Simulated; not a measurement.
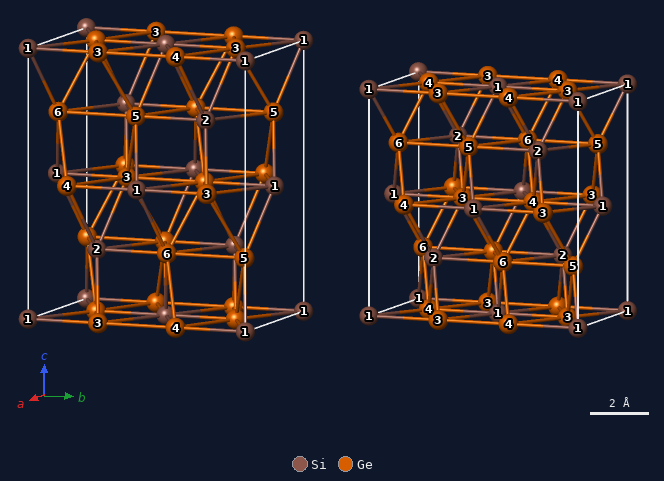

Two geometries of a crystal of SiGe2 (a generated structure, set up in Fddd) (coarse preliminary run), drawn at one scale. One is the start of a relaxation, the other its converged end. Style: ball-and-stick. Shown: the conventional cell (4 times the calculation's cell), slightly off an axis. Lengths and directions refer to the drawn axes.

Level of theory: DFT r2SCAN, scalar-relativistic, plane waves, PAW. Settings: plane-wave cutoff 500 eV; k-point mesh 6 × 6 × 6; occupations gaussian; smearing width 0.1 eV; no spin polarisation; cell and atoms relaxed; force threshold 0.05 eV/Å; at most 60 steps.

**Which one is relaxed?**

The left one is the relaxed one. Case: Ti → Si on all its sites, cell and atoms relaxed. Over 7 accepted moves (9 points after the start) the energy falls by 831 meV per atom. Largest force component: 0.27 eV/Å at the start, 0.014 eV/Å at the end. Pressure: 62.98 GPa at the start and 0.11 GPa at the end. The line search rejected the trial step at point 7 of the run, counted from 0. At 1 point the geometry stayed and the basis and grid were re-selected for the new cell (energy shift of 3.0 meV per atom at most each time). The largest moves relative to the cell, 0.086 Å, are those of Ge3, Ge4, Ge5 and Ge6. Ge3 goes along −b. Si stays in place. The drawn cell changes as follows: a 4.613 → 5.424 Å (+17.6 %), b 7.899 → 8.207 Å (+3.9 %), c 8.023 → 9.584 Å (+19.5 %); the volume changes by +46.0 %. Some distances before and after: Ge3–Ge5 2.411 → 2.889 Å, Si1–Ge3 2.660 → 3.082 Å, Si1–Ge5 2.403 → 2.815 Å, Si1–Si2 3.042 → 3.434 Å. Bond angles that change, for instance: Ge3–Si2–Ge3 148.7° → 155.9°, Ge3–Si2–Ge5 105.7° → 102.1°, Ge3–Si2–Ge6 74.3° → 77.9°. The space group stays Fddd (No. 70). The run took 70 s on 1 thread of AMD EPYC 9R45 96-Core Processor (Zen 5), on a shared host, peak memory 0.9 GiB.
